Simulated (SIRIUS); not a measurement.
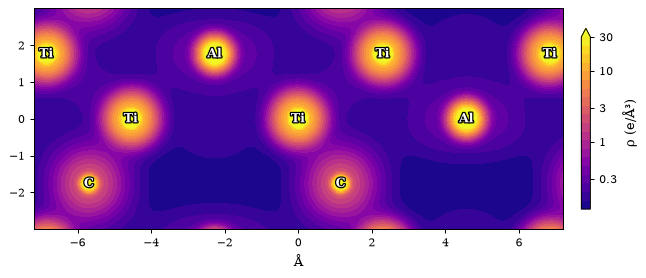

Ti2AlC. Total electron density on the (110) plane of the conventional cell.

Space group P6₃/mmc; a structure from a database of computed crystals, not necessarily the ambient phase; not relaxed (largest force 0.4 eV/Å).

Theory: Kohn-Sham DFT of a periodic cell, PBEsol, all-electron FP-LAPW (SIRIUS 7.12.0).

```cif
data_structure
_symmetry_space_group_name_H-M 'P 1'
_symmetry_Int_Tables_number 1
_cell_length_a 3.0574
_cell_length_b 3.0574
_cell_length_c 13.6860
_cell_angle_alpha 90.000
_cell_angle_beta 90.000
_cell_angle_gamma 120.000
_cell_volume 110.80
loop_
_atom_site_label
_atom_site_type_symbol
_atom_site_fract_x
_atom_site_fract_y
_atom_site_fract_z
_atom_site_occupancy
Ti1 Ti 0.33333 0.66667 0.41599 1
Ti2 Ti 0.66667 0.33333 0.91599 1
Ti3 Ti 0.66667 0.33333 0.58401 1
Ti4 Ti 0.33333 0.66667 0.08401 1
Al1 Al 0.66667 0.33333 0.25000 1
Al2 Al 0.33333 0.66667 0.75000 1
C1 C 0.00000 0.00000 0.50000 1
C2 C 0.00000 0.00000 0.00000 1
```

**What do the fields say about this system?**

The plane passes through Ti, Al and C nuclei. Ti–C (2.11 Å): the density is about 0.56 e/Å³ at the midpoint. Ti–Al (2.88 Å): the density is about 0.2 e/Å³ at the midpoint. Ti–Ti (2.90 Å): the density is about 0.24 e/Å³ at the midpoint. Between the atoms the lowest density in this plane is 0.11 e/Å³.

Cost: the PBEsol single point behind this (8 atoms in its input) took 27 min of wall time on one thread of Arm Neoverse V2. The host was shared, so the time is rough.
